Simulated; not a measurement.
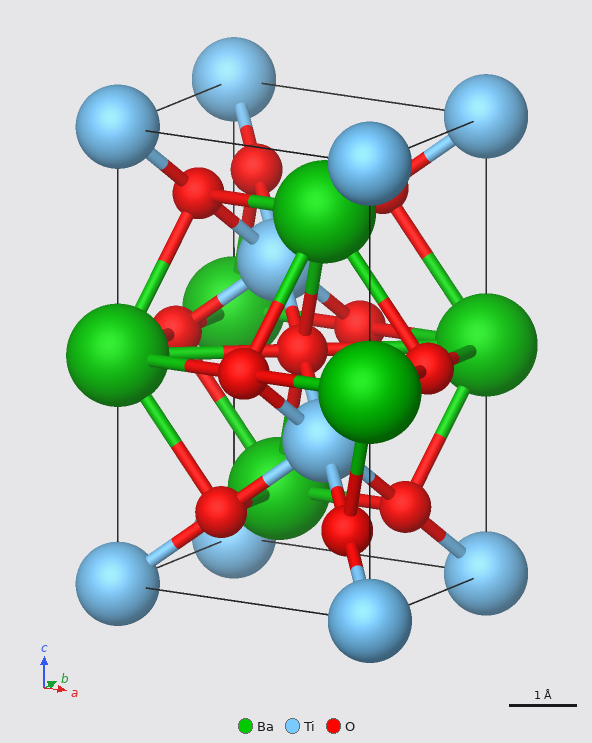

The crystal in a ball-and-stick representation, seen slightly off an axis. Thin lines show the simulation cell, with boundary atoms drawn in all their periodic places.

Input used:
```yaml
crystal:
  lattice:
    - [5.6840752847, 0.0, 0.0]
    - [-2.8420376423, 4.9225535936, 0.0]
    - [0.0, 0.0, 6.9615420535]
  atoms:
    - { symbol: Ba, position: [0.3333333333, 0.6666666667, 0.1666666667] }
    - { symbol: Ba, position: [1.0, 1.0, 0.5] }
    - { symbol: Ba, position: [0.6666666667, 0.3333333333, 0.8333333333] }
    - { symbol: Ti, position: [0.0, 0.0, 0.0] }
    - { symbol: Ti, position: [0.6666666667, 0.3333333333, 0.3333333333] }
    - { symbol: Ti, position: [0.3333333333, 0.6666666667, 0.6666666667] }
    - { symbol: O, position: [0.8333333333, 0.1666666667, 0.1666666667] }
    - { symbol: O, position: [0.5, 0.5, 0.5] }
    - { symbol: O, position: [0.1666666667, 0.8333333333, 0.8333333333] }
    - { symbol: O, position: [0.8333333333, 0.6666666667, 0.1666666667] }
    - { symbol: O, position: [0.5, 1.0, 0.5] }
    - { symbol: O, position: [0.1666666667, 0.3333333333, 0.8333333333] }
    - { symbol: O, position: [0.3333333333, 0.1666666667, 0.1666666667] }
    - { symbol: O, position: [1.0, 0.5, 0.5] }
    - { symbol: O, position: [0.6666666667, 0.8333333333, 0.8333333333] }
basis:
  ecutwfc: 420
kpoints:
  mp_grid: { grid: [6, 6, 4] }
hamiltonian:
  xc: pbe
scf:
  occupations: { method: gaussian, width: 0.05 }
output:
  forces: true
  stress: true
  eigenvalues: true
```
Run as:
```sh
dft run input.yaml --threads 4 --pin off --max-ram 11264MiB --backend cpu --events-out ev --progress --plain --runs-dir out
```

Setup: unnamed code, DFT PBE, scalar-relativistic, plane waves, PAW; 420 eV cutoff, a 6×6×4 mesh of k-points, Gaussian smearing of 0.05 eV, no spin polarisation.

Question: What is the electronic character?

Answer: A semiconductor at this level, with a gap of 1.78 eV on the k-mesh (the true edges may lie between mesh points, so the gap can be somewhat smaller).

Question: State the hydrostatic pressure.

Answer: The computed pressure is 0.0 GPa, close to zero.

Provenance: a structure as deposited in the Crystallography Open Database. Earlier steps of the study, as a rule a relaxation of our own, may have changed the cell and positions, so they can lie some per cent off the listed ones. It went into a calculation with the program.

The PBE single point behind this (15 atoms in its input) took 13 s of wall time on 4 threads of Intel Xeon at 2.5 GHz (Skylake/Cascade Lake), with a peak memory of 0.86 GiB. The host was shared, and the program was a development build.
